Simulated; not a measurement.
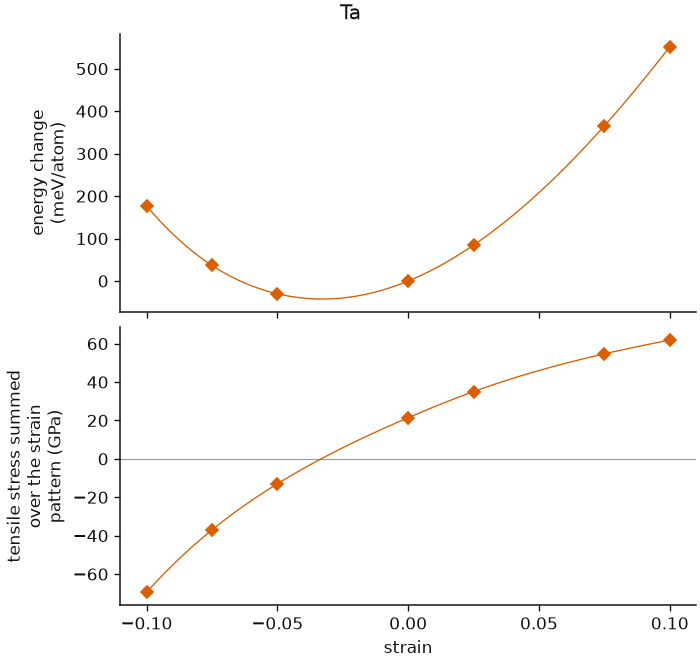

Plotted: energy change and tensile stress summed over the strain pattern against strain for Ta, space group Fm-3m (No. 225).

Cell as given: a = 2.984 Å, b = 2.984 Å, c = 2.984 Å, α = 60.00°, β = 60.00°, γ = 60.00°; 1 atom.

How it was computed, with an electronic-structure code: homogeneous strain of a crystal along one Voigt pattern with engineering shear, fractional coordinates fixed, by plane-wave density functional theory with PAW datasets, free energies less that of the undisturbed cell; scalar-relativistic. Level: LDA, no spin polarisation.

| setting | value |
| --- | --- |
| wave cutoff | 420 eV |
| k mesh | 20×20×20 |
| occupations | Gaussian |
| smearing width | 0.15 eV |
| k shift | (0, 0, 0) (mesh steps) |
| start | as given |
| strain pattern | (1, 1, 0, 0, 0, 0) (xx yy zz yz xz xy with engineering shear) |

Give the values behind the plot as a table.

```tsv
strain	energy change (meV/atom)	tensile stress summed over the strain pattern (GPa)
-0.100	177	-70
-0.075	37	-37
-0.050	-30	-13
0.000	0	21
0.025	85	35
0.075	366	55
0.100	552	62
```

Limits of the calculation: reference crystal is not relaxed.

Time and hardware: 7 of the runs behind this (LDA single point) took 2.8 to 7.9 s of wall time each (median 6.2 s), on one thread (processor not recorded). The program was a development build.
